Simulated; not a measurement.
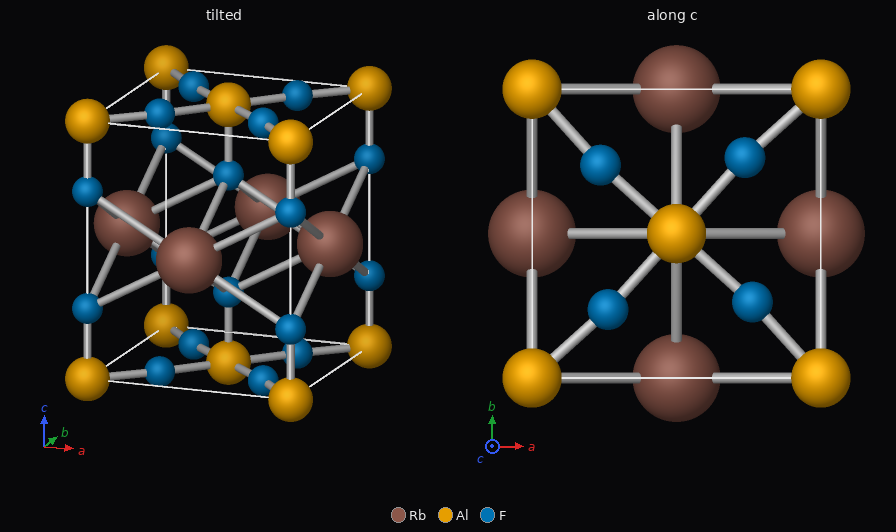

This ball-and-stick model is shown slightly off an axis and along the c axis. The wireframe shows the conventional unit cell. Cell: a = 5.20 Å, b = 5.20 Å, c = 6.38 Å, α = 90.00°, β = 90.00°, γ = 90.00°.

About the cell: it is a structure as deposited in the Crystallography Open Database, scaled to 104.5 % of the listed volume, and it is unrelaxed. The program was used for an electronic-structure calculation on it.

### What is this?

Its composition is RbAlF₄. Symmetry: P4/mbm (No. 127), primitive tetragonal lattice. Content of the cell: 2 Rb, 2 Al, 8 F (Z = 2). Counting contacts within bonding distance, the coordination numbers are Rb 8, Al 6 and F 2 to 5 (mean 3.5).

Computational set-up: DFT, PAW plane waves, r2SCAN, a basis cut at 500 eV, a 5×5×4 k-point grid, Methfessel-Paxton smearing of 0.085 eV, no spin polarisation.

### What is the band gap, if any?

An insulator at this level, with a gap of 7.91 eV on the k-mesh.

### What are the atomic charges by Bader's partition?

Rb +0.92 e; Al +2.65 e; F -0.89 e.

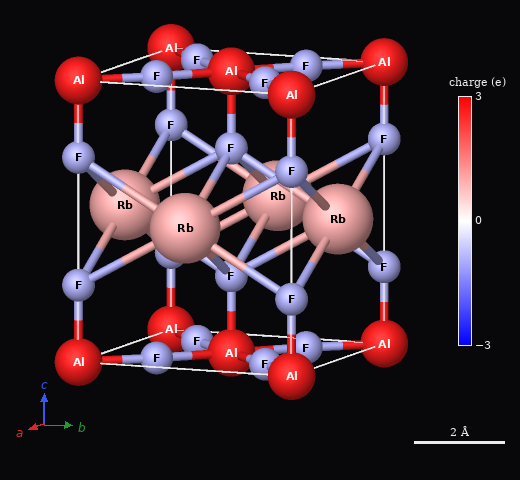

The atoms coloured by those charges. The run's cell of 12 atoms is drawn.

### Is this an equilibrium geometry for the method given?

No. The largest force is 0.57 eV/Å, on F. The pressure is -0.5 GPa. The stress isn't hydrostatic: its largest component is 1.3 GPa in size.

Run time: the run behind this (12 atoms in its input) needed 1.7 min of wall time on one thread (processor not recorded). The program was a development build.
